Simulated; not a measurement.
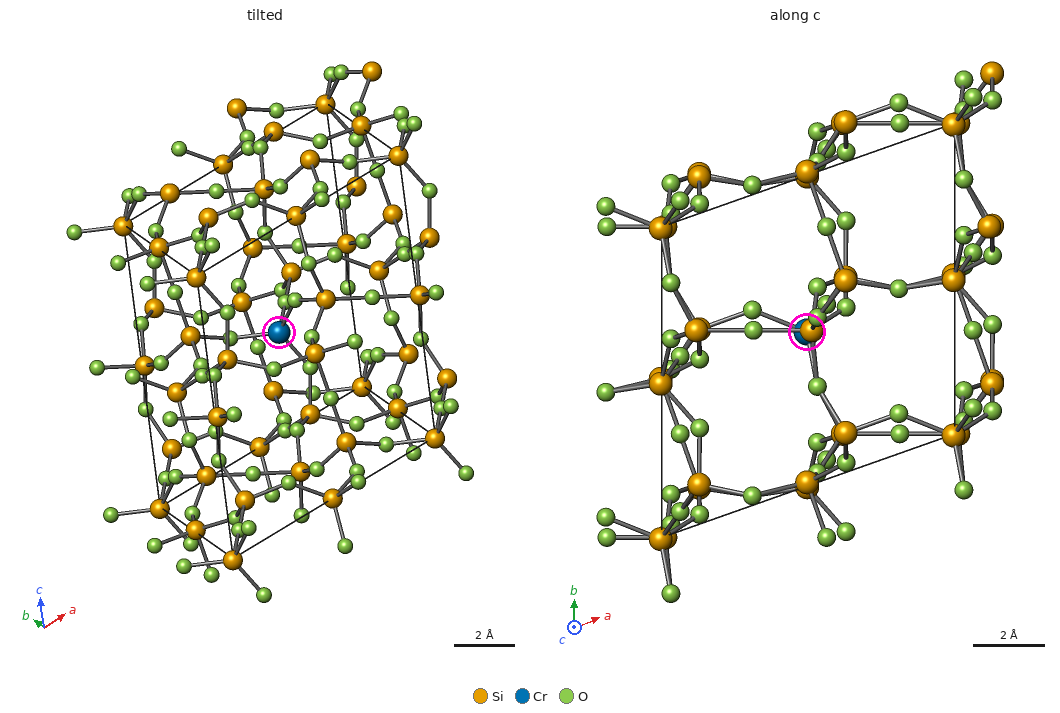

Structure drawing (ball-and-stick), viewed slightly off an axis and along the c axis. The wireframe shows the simulation cell. The bonded neighbours beyond the faces are included.

Cell dimensions are a = 10.126 Å, b = 10.126 Å, c = 10.126 Å, α = 60.00°, β = 60.00°, γ = 60.00°.

The bonds drawn are Cr–O up to 2.67 Å, O–Si up to 2.05 Å (cut-off distances).

The composition is CrSi15O32.

> To which lattice type does it belong?

Rhombohedral (trigonal R) lattice; the crystal system is trigonal.

> Which atom does the ring mark, and what are its neighbours?

It is the only chromium atom in the cell, bonded to four O at about 1.6 Å.

> Describe the environment of the Si atoms.

Each Si has four O at about 1.6 to 1.7 Å.

> How highly coordinated are the atoms?

Coordination numbers from the bonds drawn: O 2.

Origin of the cell: a structure as deposited in the Crystallography Open Database, repeated into a supercell with a point defect put in. Earlier steps of the study may have refined or changed the cell and positions. The program was used for an electronic-structure calculation on it.

At this level of theory the cell isn't at rest (compressed, at 6 GPa and force components up to 4.0 eV/Å), so its distances can differ from those at equilibrium, the more so the softer the solid.

Run time: the run behind this (48 atoms in its input) took 1.7 min of wall time on 4 threads of Arm Neoverse N1. Launch command: `dft run input.yaml --threads 4 --pin off --max-ram 8192MiB --backend cpu --events-out ev --progress --plain --runs-dir out`. The host was shared, and the program was a development build.
